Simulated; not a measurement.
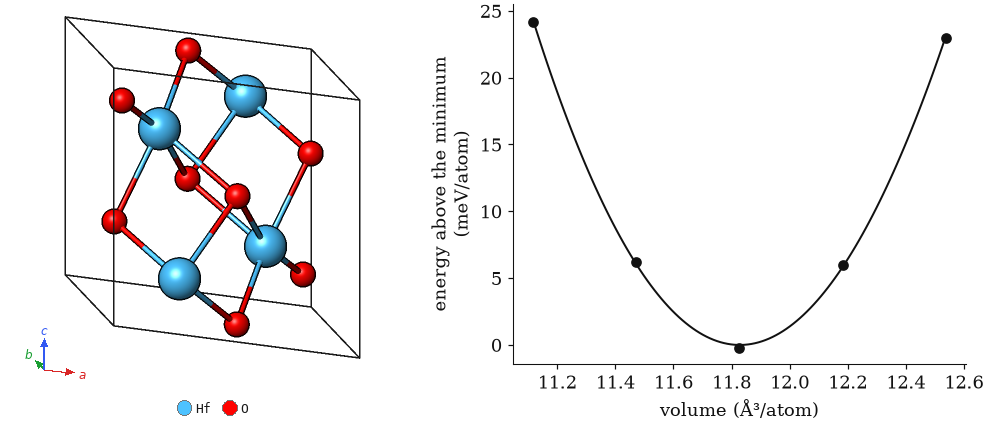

The plot gives the computed energy above the minimum against volume for HfO₂, space group P2_1/c (No. 14). The conventional cell is drawn beside the plot.

Cell as given: a = 5.161 Å, b = 5.212 Å, c = 5.352 Å, α = 90.00°, β = 99.65°, γ = 90.00°; 12 atoms.

Calculation: third-order Birch-Murnaghan fit to density functional energies at scaled volumes of the given relaxed cell, shape and atoms relaxed at each volume (as far as symmetry leaves them free); energies count from the fitted minimum; plane waves with PAW datasets, Γ-centred k mesh. Level: PBE, no spin polarisation.

- wave cutoff: 420 eV
- k mesh: 6×6×6
- occupations: Gaussian
- smearing width: 0.02 eV

This calculation gives: equilibrium volume 11.83 Å³/atom and bulk modulus 179 GPa.

Now the level changes from PBE to r2SCAN. The second calculation uses wave cutoff 500.0 eV. What happens?

The equilibrium volume falls from 11.83 to 11.51 Å³/atom (−2.7 %) and the bulk modulus rises from 179 to 185 GPa (+3.4 %).

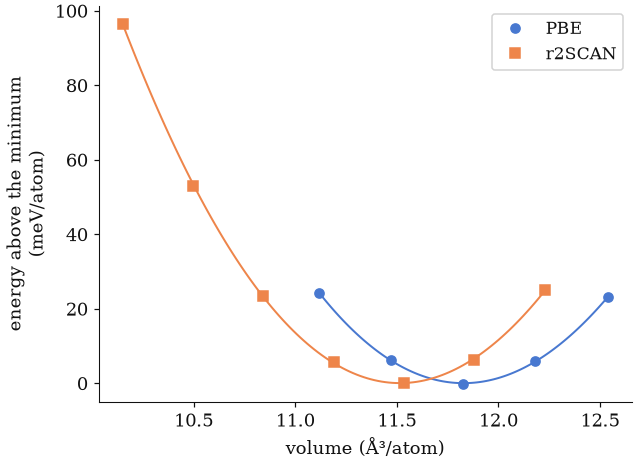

The two results together.

For both, limits of the calculation: pressure derivative unusual.

V0 and the bulk modulus come from third-order Birch–Murnaghan fits.

Cost: 9 of the runs behind this (inputs of 12 atoms) took 1.8 to 7.3 min of wall time each (median 4.8 min), on 2 to 4 threads of various AMD EPYC, Arm Neoverse and Intel Xeon processors. The hosts were shared, so the times are rough. The program was a development build.
